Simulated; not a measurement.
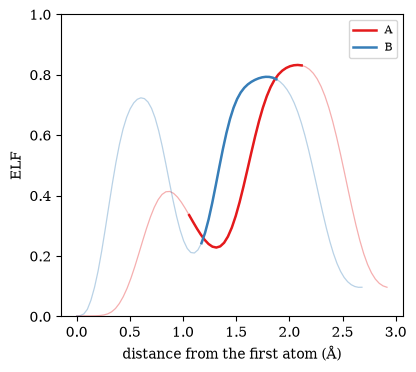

TaPbSe2. Electron localisation function along straight lines between neighbouring atoms. Thin, pale parts lie inside the atomic spheres.

Space group P-6m2; not relaxed (largest force 1.8 eV/Å); computed pressure about −3 GPa in this cell; computed without spin polarisation.

The calculation used an electronic-structure code, DFT, PAW plane waves, PBE.

In a PAW calculation such maps are meaningful between the atoms, not at the nuclei.

```
Ta Se Pb
1.0
     3.46266    0.00000    0.00000
    -1.73133    2.99875    0.00000
     0.00000    0.00000    9.41159
Ta Se Pb
1 2 1
Direct
  0.33333 0.66667 0.50000
  0.00000 0.00000 0.31000
  0.00000 0.00000 0.69000
  0.00000 0.00000 0.00000
```

Q: Which curve belongs to which contact (Pb–Se and Ta–Se)? The first atom named is at distance zero.

A: Curve A: Pb–Se (2.92 Å): the ELF is about 0.30 at the midpoint. Curve B: Ta–Se (2.68 Å): the ELF is about 0.50 at the midpoint.

Time and hardware: the run behind this (4 atoms in its input) needed 64 s (wall time) on one thread (processor not recorded). The program was a development build.
